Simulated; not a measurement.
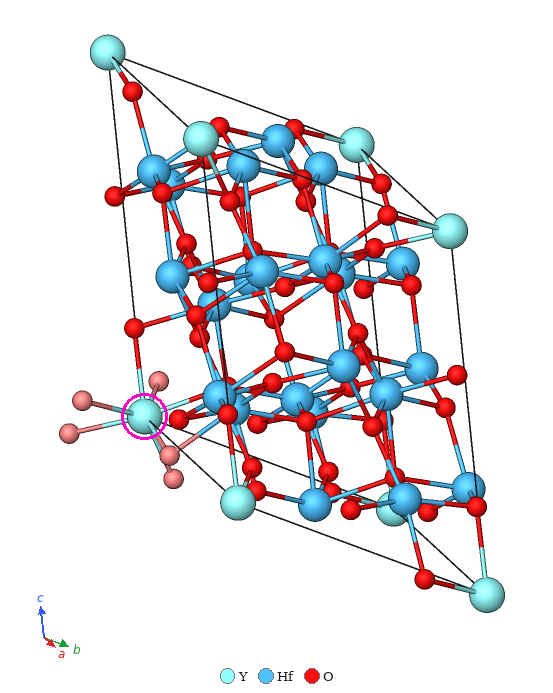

This ball-and-stick model is shown slightly off an axis. The cell (the run's own, in a reduced setting) is outlined; an atom on or near a face, edge or corner is repeated at each equivalent position. The neighbours of the ringed atom that lie outside the box are added in fainter colours.

Sticks mark Hf–O up to 2.62 Å, O–Y up to 3.33 Å (cut-off distances).

The composition is YHf₁₅O₃₂.

Question: What lies around Hf?

Answer: Each Hf has seven O. Some metal-metal contacts may not be counted.

Question: Describe the circled atom and its bonds.

Answer: It is the only yttrium atom in the cell, bonded to seven O.

Question: Does the bonding give isolated units, chains, sheets or a framework?

Answer: The bonds build a three-dimensional framework.

Starting structure: a structure as deposited in the Crystallography Open Database, repeated into a supercell with a point defect put in. The atoms were relaxed in a fixed cell with the program, DFT, PBE, plane-wave PAW, scalar-relativistic, frozen cores.

At this level of theory the cell isn't at rest (compressed, at 6 GPa), so its distances can differ from those at equilibrium, the more so the softer the solid.

The run behind this (48 atoms in its input) took 6.9 min of wall time on 4 threads of Intel Xeon 6975P-C (Granite Rapids), with a peak memory of 6.5 GiB. Command: `dft run input.yaml --threads 4 --pin off --max-ram 8192MiB --backend cpu --events-out ev --progress --plain --runs-dir out`. The host was shared with other jobs. The program was a development build.
